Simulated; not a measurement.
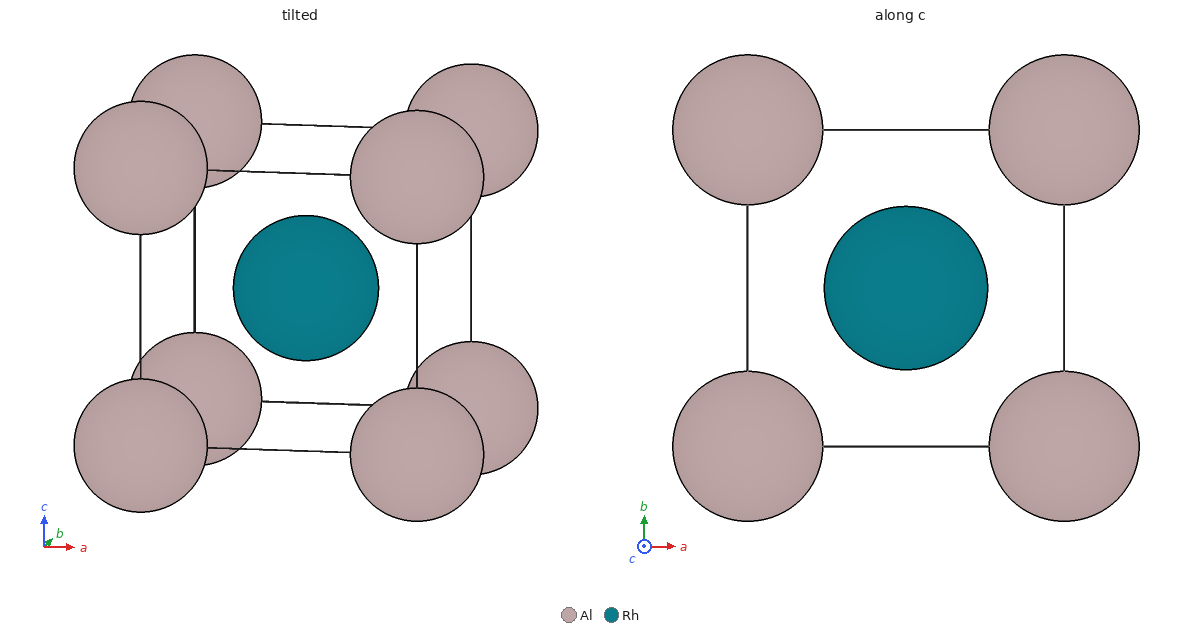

View slightly off an axis and along the c axis, drawn as a spheres-only model. Thin lines show the conventional unit cell, with boundary atoms drawn in all their periodic places.

Explain the picture.

The solid is AlRh. The space group is Pm-3m (No. 221); the lattice is primitive cubic. The prototype is caesium chloride (CsCl, B2) type. It has 2 atoms to the cell (1 Al, 1 Rh). About every Al there are eight Rh in a cubic arrangement. Rh sits among eight Al in a cubic arrangement. Some metal-metal contacts may not be counted.

The model was built from a structure listed in the Materials Project. The cell was then strained or its atoms displaced on purpose. A calculation with the program used it as input.

At this level of theory the cell isn't at rest (stretched, at -7 GPa), so its distances can differ from those at equilibrium, the more so the softer the solid.

Time and hardware: the LDA single point behind this (2 atoms in its input) took 2.4 s of wall time on one thread (processor not recorded). The program was a development build.
